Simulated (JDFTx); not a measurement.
**Geometry relaxation of CsCdF3 (part 2 of 2)**

Continued. System: CsCdF3 (Pm-3m, 5 atoms in the cell). Method: Kohn-Sham DFT of a periodic cell, PBEsol, PseudoDojo-SR-PBEsol-0.4.1-standard, no spin polarisation (JDFTx 1.7.0 (patched build)); cutoff 1387.78 eV, 3×3×3 k-mesh, fermi-dirac of 0.05 eV. The structure derives from a Materials Project entry.

What the program printed, continued:
```
# Forces in Cartesian coordinates:
force Cs  -0.000000000000000  -0.000000000000000  -0.000000000000000 1
force Cd   0.000000000000000  -0.000000000000000   0.000000000000000 1
force F  -0.000000000000000  -0.000000000000000  -0.000000000000000 1
force F  -0.000000000000000   0.000000000000000   0.000000000000000 1
force F   0.000000000000000   0.000000000000000   0.000000000000000 1

# Energy components:
   Eewald =     -150.0819732574081229
       EH =       97.7509730184095389
     Eloc =     -287.5412501194506376
      Enl =       -0.5417535798621519
      Exc =      -47.2413362674209836
 Exc_core =       11.8953147934853689
       KE =      115.2060811322016889
-------------------------------------
     Etot =     -260.5539442800452434
       TS =        0.0000000000000034
-------------------------------------
        F =     -260.5539442800452434

LatticeMinimize: Iter:   1  F: -260.553944280045243  |grad|_K:  4.047e-03  alpha:  3.000e+00  linmin: -1.000e+00

#--- Lowdin population analysis ---
# oxidation-state Cs +0.824
# oxidation-state Cd +1.551
# oxidation-state F -0.715 -0.715 -0.715

-------- Electronic minimization -----------
Will mix electronic density at each iteration.
	FillingsUpdate:  mu: +0.214269357  nElectrons: 50.000000
	FillingsUpdate:  mu: +0.221484385  nElectrons: 50.000000
SCF: Cycle:  0   F: -260.553942621011799   dF: -4.089e-04   |Residual|: 1.335e-02   |deigs|: 2.006e-03
	FillingsUpdate:  mu: +0.222929641  nElectrons: 50.000000
SCF: Cycle:  1   F: -260.554098700994984   dF: -1.561e-04   |Residual|: 1.572e-03   |deigs|: 1.766e-03
	FillingsUpdate:  mu: +0.222662464  nElectrons: 50.000000
[... 8 further cycles ...]
SCF: Cycle: 10   F: -260.554101202675497   dF: -5.640e-10   |Residual|: 1.110e-06   |deigs|: 1.421e-07
	FillingsUpdate:  mu: +0.222532692  nElectrons: 50.000000
SCF: Cycle: 11   F: -260.554101203296000   dF: -6.205e-10   |Residual|: 1.272e-06   |deigs|: 2.061e-07
SCF: Converged (|Delta E|<1.000000e-09 for 2 iters).

Setting wave functions to eigenvectors of Hamiltonian
# Lattice vectors:
R =
[      8.42563            0            0  ]
[            0      8.42563            0  ]
[            0            0      8.42563  ]
unit cell volume = 598.146

# Strain tensor in Cartesian coordinates:
[  -0.00627609            0            0  ]
[            0  -0.00627609            0  ]
[            0            0  -0.00627609  ]

# Stress tensor in Cartesian coordinates [Eh/a0^3]:
[ -4.78318e-07            0            0  ]
[            0 -4.78318e-07            0  ]
[            0            0 -4.78318e-07  ]

# Ionic positions in lattice coordinates:
ion Cs  -0.000000000000000  -0.000000000000000  -0.000000000000000 1
ion Cd   0.500000000000000   0.500000000000000   0.500000000000000 1
ion F   0.500000000000000   0.500000000000000  -0.000000000000000 1
ion F   0.500000000000000  -0.000000000000000   0.500000000000000 1
ion F  -0.000000000000000   0.500000000000000   0.500000000000000 1

# Forces in Cartesian coordinates:
force Cs   0.000000000000000   0.000000000000000  -0.000000000000000 1
force Cd  -0.000000000000000   0.000000000000000   0.000000000000000 1
force F  -0.000000000000000   0.000000000000000   0.000000000000000 1
force F  -0.000000000000000  -0.000000000000000   0.000000000000000 1
force F  -0.000000000000000   0.000000000000000   0.000000000000000 1

# Energy components:
   Eewald =     -150.8823408580988996
       EH =       97.3001947297307908
     Eloc =     -286.3153886142264923
      Enl =       -0.5459344843646878
      Exc =      -47.2559414455092366
 Exc_core =       11.8953146797422207
       KE =      115.2499947894303034
-------------------------------------
     Etot =     -260.5541012032959998
       TS =        0.0000000000000034
-------------------------------------
        F =     -260.5541012032959998

LatticeMinimize: Iter:   2  F: -260.554101203296000  |grad|_K:  5.845e-05  alpha:  1.000e+00  linmin:  1.000e+00

#--- Lowdin population analysis ---
# oxidation-state Cs +0.824
# oxidation-state Cd +1.552
# oxidation-state F -0.716 -0.716 -0.716

-------- Electronic minimization -----------
Will mix electronic density at each iteration.
	FillingsUpdate:  mu: +0.222532692  nElectrons: 50.000000
	FillingsUpdate:  mu: +0.222432020  nElectrons: 50.000000
SCF: Cycle:  0   F: -260.554101211434158   dF: -8.367e-08   |Residual|: 1.683e-04   |deigs|: 4.175e-07
	FillingsUpdate:  mu: +0.222413124  nElectrons: 50.000000
SCF: Cycle:  1   F: -260.554101238148291   dF: -2.671e-08   |Residual|: 1.907e-05   |deigs|: 2.262e-05
	FillingsUpdate:  mu: +0.222414478  nElectrons: 50.000000
SCF: Cycle:  2   F: -260.554101239146689   dF: -9.984e-10   |Residual|: 1.263e-05   |deigs|: 3.873e-06
	FillingsUpdate:  mu: +0.222415678  nElectrons: 50.000000
SCF: Cycle:  3   F: -260.554101239355305   dF: -2.086e-10   |Residual|: 6.737e-06   |deigs|: 1.004e-06
SCF: Converged (|Delta E|<1.000000e-09 for 2 iters).

Setting wave functions to eigenvectors of Hamiltonian
# Lattice vectors:
R =
[      8.42625            0            0  ]
[            0      8.42625            0  ]
[            0            0      8.42625  ]
unit cell volume = 598.278

# Strain tensor in Cartesian coordinates:
[  -0.00620305            0            0  ]
[            0  -0.00620305            0  ]
[            0            0  -0.00620305  ]

# Stress tensor in Cartesian coordinates [Eh/a0^3]:
[  8.72862e-08            0            0  ]
[            0  8.72862e-08            0  ]
[            0            0  8.72862e-08  ]

# Ionic positions in lattice coordinates:
ion Cs  -0.000000000000000  -0.000000000000000  -0.000000000000000 1
ion Cd   0.500000000000000   0.500000000000000   0.500000000000000 1
ion F   0.500000000000000   0.500000000000000  -0.000000000000000 1
ion F   0.500000000000000  -0.000000000000000   0.500000000000000 1
ion F  -0.000000000000000   0.500000000000000   0.500000000000000 1

# Forces in Cartesian coordinates:
force Cs   0.000000000000000  -0.000000000000000   0.000000000000000 1
force Cd  -0.000000000000000   0.000000000000000   0.000000000000000 1
force F  -0.000000000000000   0.000000000000000  -0.000000000000000 1
force F  -0.000000000000000  -0.000000000000000   0.000000000000000 1
force F   0.000000000000000   0.000000000000000  -0.000000000000000 1

# Energy components:
   Eewald =     -150.8712517470507350
       EH =       97.3064402117219487
     Eloc =     -286.3323755367899821
      Enl =       -0.5458816977730987
      Exc =      -47.2557409386485290
 Exc_core =       11.8953146816706248
       KE =      115.2493937875143786
-------------------------------------
     Etot =     -260.5541012393553046
       TS =        0.0000000000000035
-------------------------------------
        F =     -260.5541012393553046

LatticeMinimize: Iter:   3  F: -260.554101239355305  |grad|_K:  1.067e-05  alpha:  1.000e+00  linmin:  1.000e+00

#--- Lowdin population analysis ---
# oxidation-state Cs +0.824
# oxidation-state Cd +1.552
# oxidation-state F -0.716 -0.716 -0.716

-------- Electronic minimization -----------
Will mix electronic density at each iteration.
	FillingsUpdate:  mu: +0.222415678  nElectrons: 50.000000
	FillingsUpdate:  mu: +0.222433099  nElectrons: 50.000000
SCF: Cycle:  0   F: -260.554101237792452   dF: -2.180e-09   |Residual|: 7.057e-06   |deigs|: 2.280e-08
	FillingsUpdate:  mu: +0.222434065  nElectrons: 50.000000
SCF: Cycle:  1   F: -260.554101237962357   dF: -1.699e-10   |Residual|: 1.370e-05   |deigs|: 1.020e-06
	FillingsUpdate:  mu: +0.222433538  nElectrons: 50.000000
SCF: Cycle:  2   F: -260.554101237729583   dF: +2.328e-10   |Residual|: 2.340e-05   |deigs|: 1.152e-06
	FillingsUpdate:  mu: +0.222434136  nElectrons: 50.000000
SCF: Cycle:  3   F: -260.554101238063481   dF: -3.339e-10   |Residual|: 1.201e-05   |deigs|: 2.173e-06
	FillingsUpdate:  mu: +0.222434406  nElectrons: 50.000000
SCF: Cycle:  4   F: -260.554101238201724   dF: -1.382e-10   |Residual|: 3.672e-06   |deigs|: 1.136e-06
SCF: Converged (|Delta E|<1.000000e-09 for 2 iters).

Setting wave functions to eigenvectors of Hamiltonian
LatticeMinimize: 	Wolfe criterion not satisfied: alpha: 1  (E-E0)/|gdotd0|: 0.671772  gdotd/gdotd0: -1.375 (taking cubic step)

-------- Electronic minimization -----------
Will mix electronic density at each iteration.
	FillingsUpdate:  mu: +0.222434406  nElectrons: 50.000000
	FillingsUpdate:  mu: +0.222423105  nElectrons: 50.000000
SCF: Cycle:  0   F: -260.554101239084730   dF: -1.339e-09   |Residual|: 9.655e-06   |deigs|: 1.131e-08
	FillingsUpdate:  mu: +0.222421524  nElectrons: 50.000000
SCF: Cycle:  1   F: -260.554101239171189   dF: -8.646e-11   |Residual|: 1.548e-05   |deigs|: 1.362e-06
	FillingsUpdate:  mu: +0.222422067  nElectrons: 50.000000
SCF: Cycle:  2   F: -260.554101238937733   dF: +2.335e-10   |Residual|: 2.414e-05   |deigs|: 1.038e-06
	FillingsUpdate:  mu: +0.222421103  nElectrons: 50.000000
SCF: Cycle:  3   F: -260.554101239321426   dF: -3.837e-10   |Residual|: 9.489e-06   |deigs|: 2.637e-06
	FillingsUpdate:  mu: +0.222420864  nElectrons: 50.000000
SCF: Cycle:  4   F: -260.554101239395663   dF: -7.424e-11   |Residual|: 3.842e-06   |deigs|: 6.914e-07
SCF: Converged (|Delta E|<1.000000e-09 for 2 iters).

Setting wave functions to eigenvectors of Hamiltonian
# Lattice vectors:
R =
[      8.42623            0            0  ]
[            0      8.42623            0  ]
[            0            0      8.42623  ]
unit cell volume = 598.273

# Strain tensor in Cartesian coordinates:
[  -0.00620539            0            0  ]
[            0  -0.00620539            0  ]
[            0            0  -0.00620539  ]

# Stress tensor in Cartesian coordinates [Eh/a0^3]:
[ -3.43428e-08            0            0  ]
[            0 -3.43428e-08            0  ]
[            0            0 -3.43428e-08  ]

# Ionic positions in lattice coordinates:
ion Cs  -0.000000000000000  -0.000000000000000  -0.000000000000000 1
ion Cd   0.500000000000000   0.500000000000000   0.500000000000000 1
ion F   0.500000000000000   0.500000000000000  -0.000000000000000 1
ion F   0.500000000000000  -0.000000000000000   0.500000000000000 1
ion F  -0.000000000000000   0.500000000000000   0.500000000000000 1

# Forces in Cartesian coordinates:
force Cs   0.000000000000000   0.000000000000000   0.000000000000000 1
force Cd  -0.000000000000000   0.000000000000000  -0.000000000000000 1
force F   0.000000000000000  -0.000000000000000  -0.000000000000000 1
force F   0.000000000000000  -0.000000000000000   0.000000000000000 1
force F   0.000000000000000   0.000000000000000   0.000000000000000 1

# Energy components:
   Eewald =     -150.8716068934573116
       EH =       97.3062127648237549
     Eloc =     -286.3317917292636707
      Enl =       -0.5458724690665071
      Exc =      -47.2557400760292410
 Exc_core =       11.8953146816062585
       KE =      115.2493824819911481
-------------------------------------
     Etot =     -260.5541012393956635
       TS =        0.0000000000000035
-------------------------------------
        F =     -260.5541012393956635

LatticeMinimize: Iter:   4  F: -260.554101239395663  |grad|_K:  4.197e-06  alpha:  2.147e-01  linmin:  1.000e+00
LatticeMinimize: Converged (|Delta F|<1.000000e-06 for 2 iters).

#--- Lowdin population analysis ---
# oxidation-state Cs +0.824
# oxidation-state Cd +1.552
# oxidation-state F -0.716 -0.716 -0.716

Dumping 'run.eigStats' ...
	eMin: -3.449810 at state 0 ( [ +0.000000 +0.000000 +0.000000 ] spin 0 )
	HOMO: +0.165707 at state 2 ( [ +0.000000 +0.333333 +0.333333 ] spin 0 )
	mu  : +0.222421
	LUMO: +0.304831 at state 0 ( [ +0.000000 +0.000000 +0.000000 ] spin 0 )
	eMax: +0.670430 at state 1 ( [ +0.000000 +0.000000 +0.333333 ] spin 0 )
	HOMO-LUMO gap: +0.139124
	Optical gap  : +0.162794 at state 0 ( [ +0.000000 +0.000000 +0.000000 ] spin 0 )
Done!
```

Trajectory as extended XYZ (Å, eV, eV/Å), 5 frames, from step=0 to step=4:
```
5
Lattice="4.4868 0.0000 0.0000 0.0000 4.4868 0.0000 0.0000 0.0000 4.4868" Properties=species:S:1:pos:R:3:forces:R:3 step=0 energy=-7090.03229
Cs    0.0000    0.0000    0.0000    0.0000   0.0000   0.0000
Cd    2.2434    2.2434    2.2434    0.0000   0.0000   0.0000
F     2.2434    2.2434    0.0000    0.0000   0.0000   0.0000
F     2.2434    0.0000    2.2434    0.0000   0.0000   0.0000
F     0.0000    2.2434    2.2434    0.0000   0.0000   0.0000
5
Lattice="4.4824 0.0000 0.0000 0.0000 4.4824 0.0000 0.0000 0.0000 4.4824" Properties=species:S:1:pos:R:3:forces:R:3 step=1 energy=-7090.03402
Cs    0.0000    0.0000    0.0000    0.0000   0.0000   0.0000
Cd    2.2412    2.2412    2.2412    0.0000   0.0000   0.0000
F     2.2412    2.2412    0.0000    0.0000   0.0000   0.0000
F     2.2412    0.0000    2.2412    0.0000   0.0000   0.0000
F     0.0000    2.2412    2.2412    0.0000   0.0000   0.0000
5
Lattice="4.4587 0.0000 0.0000 0.0000 4.4587 0.0000 0.0000 0.0000 4.4587" Properties=species:S:1:pos:R:3:forces:R:3 step=2 energy=-7090.03829
Cs    0.0000    0.0000    0.0000    0.0000   0.0000   0.0000
Cd    2.2293    2.2293    2.2293    0.0000   0.0000   0.0000
F     2.2293    2.2293    0.0000    0.0000   0.0000   0.0000
F     2.2293    0.0000    2.2293    0.0000   0.0000   0.0000
F     0.0000    2.2293    2.2293    0.0000   0.0000   0.0000
5
Lattice="4.4590 0.0000 0.0000 0.0000 4.4590 0.0000 0.0000 0.0000 4.4590" Properties=species:S:1:pos:R:3:forces:R:3 step=3 energy=-7090.03829
Cs    0.0000    0.0000    0.0000    0.0000   0.0000   0.0000
Cd    2.2295    2.2295    2.2295    0.0000   0.0000   0.0000
F     2.2295    2.2295    0.0000    0.0000   0.0000   0.0000
F     2.2295    0.0000    2.2295    0.0000   0.0000   0.0000
F     0.0000    2.2295    2.2295    0.0000   0.0000   0.0000
5
Lattice="4.4590 0.0000 0.0000 0.0000 4.4590 0.0000 0.0000 0.0000 4.4590" Properties=species:S:1:pos:R:3:forces:R:3 step=4 energy=-7090.03829
Cs    0.0000    0.0000    0.0000    0.0000   0.0000   0.0000
Cd    2.2295    2.2295    2.2295    0.0000   0.0000   0.0000
F     2.2295    2.2295    0.0000    0.0000   0.0000   0.0000
F     2.2295    0.0000    2.2295    0.0000   0.0000   0.0000
F     0.0000    2.2295    2.2295    0.0000   0.0000   0.0000
```

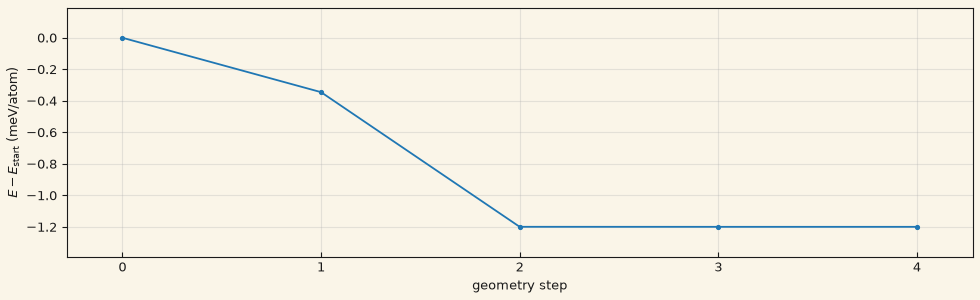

*Progress of the relaxation, step by step (steps are counted from 0).*

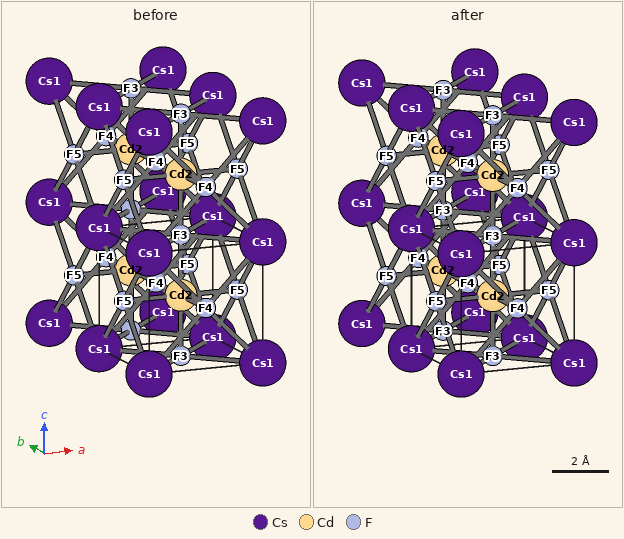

*Before (left) and after (right) the relaxation, at one scale (ball-and-stick view of the cell of the calculation, repeated 1 × 2 × 2, seen slightly off an axis).*

No atom moves by more than 0.005 Å relative to the cell. The volume changes by −1.8 %, with a = b = c 4.487 → 4.459 Å (−0.6 %). Among the contacts that change: Cs1–F3 3.173 → 3.153 Å, Cd2–F3 2.243 → 2.229 Å. The space group stays Pm-3m (No. 221). Over 4 geometry steps the energy falls by 1.2 meV per atom. All forces vanish by symmetry, so only the cell relaxes. (Atoms are counted from 1 in the order of the input.)

This output came from the following input.

Input:
```
lattice \
    8.4788433582     0.0000000000     0.0000000000 \
    0.0000000000     8.4788433582     0.0000000000 \
    0.0000000000     0.0000000000     8.4788433582
coords-type Lattice
ion Cs     0.0000000000     0.0000000000     0.0000000000 1
ion Cd     0.5000000000     0.5000000000     0.5000000000 1
ion F      0.5000000000     0.5000000000     0.0000000000 1
ion F      0.5000000000     0.0000000000     0.5000000000 1
ion F      0.0000000000     0.5000000000     0.5000000000 1

ion-species pseudo/Cs.upf
ion-species pseudo/Cd.upf
ion-species pseudo/F.upf
elec-cutoff 51 408
elec-ex-corr gga-PBEsol
kpoint-folding 3 3 3
elec-smearing Fermi 0.0018374661
elec-n-bands 33
electronic-SCF nIterations 100 energyDiffThreshold 1e-09
electronic-minimize nIterations 30 energyDiffThreshold 1e-7
forces-output-coords Cartesian
lattice-minimize nIterations 40 energyDiffThreshold 1e-6

dump-name run.$VAR
dump End Ecomponents EigStats BandEigs Kpoints Forces Stress
```

Launched with:
```bash
jdftx -c 1 -i CsCdF3.in -o CsCdF3.out
```

Summary:

```tsv
quantity	value
outcome	converged
space group (tolerance 0.01 Å)	Pm-3m (221)
electrons treated	50
free energy	−7090.0383 eV
gap on the k-point mesh	3.79 eV
pressure	0.00 GPa
final volume	88.66 Å³
largest force (length of the vector) at the end	under 0.001 eV/Å
final cell	a = 4.459 Å, b = 4.459 Å, c = 4.459 Å, α = 90.00°, β = 90.00°, γ = 90.00°
hardware	1 thread of Arm Neoverse V1, 24 GiB of memory available, shared host
```

Remarks:

Notes on the run: WARNING: large normalization error in atomic orbital 2s (integral: 0.963582). Points of doubt noted for this run: coarse mesh.
